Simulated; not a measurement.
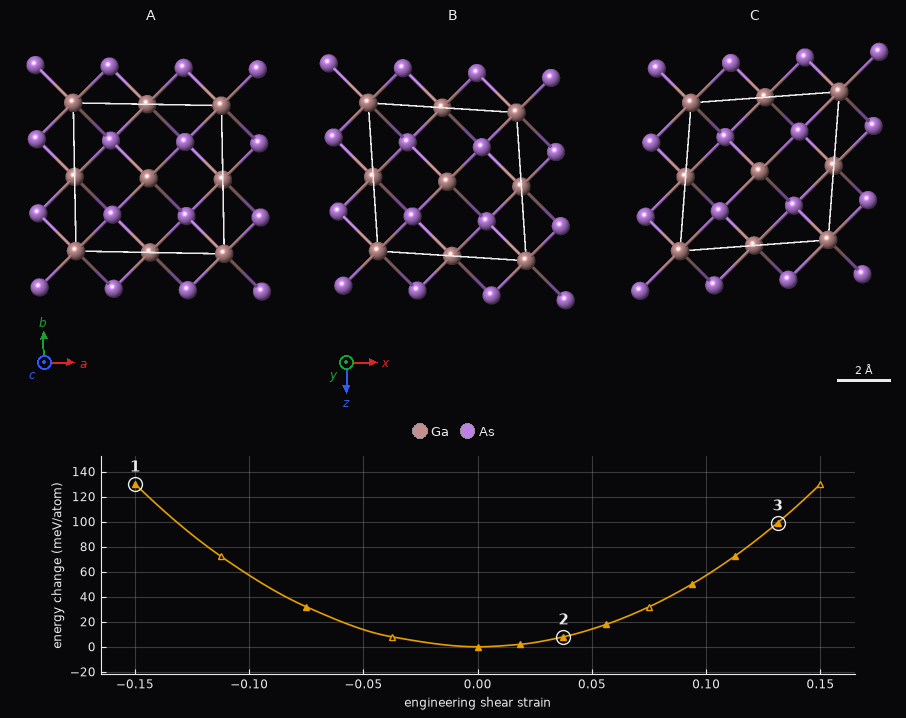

Solid GaAs (F-43m): the cell is strained in shear in the xz plane, with the atoms kept at their fractional coordinates. x, y and z are the Cartesian axes of the input. The frames are shuffled; the numbered points of the plot belong to them. Hollow markers are points alike by symmetry, not computed again. Style: ball-and-stick. Shown: the conventional cell (4 times the calculation's cell), along the c axis. Lengths and directions refer to the drawn axes.

Level of theory: DFT PBE, scalar-relativistic, plane waves, PAW. Settings: plane-wave cutoff 420 eV; k-point mesh 10 × 10 × 10; occupations gaussian; smearing width 0.05 eV; no spin polarisation. Energies (free energies at the smearing named) are counted from the cell as listed in its source, which wasn't relaxed.

**Which frame belongs to which numbered point?**

Point 1 is frame C (the strain −0.15, 130.1 meV/atom); 2 is frame A (the strain 0.0375, 8.0 meV/atom); 3 is frame B (the strain 0.1312, 99.0 meV/atom). Of the computed points the lowest is at the strain 0.00, 0.0 meV/atom. At the ends of the scan the energy is 130.1 meV/atom (−0.15) and 130.1 meV/atom (0.15). The unrelaxed reference is under a pressure of 3.3 GPa. The distortion takes the space group from F-43m to Imm2. At the strain −0.15 the cell of the drawing goes a 5.654 → 5.670 Å, b 5.654 → 5.670 Å, γ 90.0° → 81.4°.

Cost: 9 of the runs behind this (PBE single point; inputs of 2 atoms) needed 4.1 to 13 s of wall time each (median 10 s), on one thread of Arm Neoverse V1 or Intel Xeon Platinum 8259CL (Skylake/Cascade Lake). Launch command: `dft run input.yaml --threads 1 --pin off --max-ram 2560MiB --backend cpu --events-out ev --progress --plain --runs-dir out`. The hosts were shared, so the times are rough. The program was a development build.
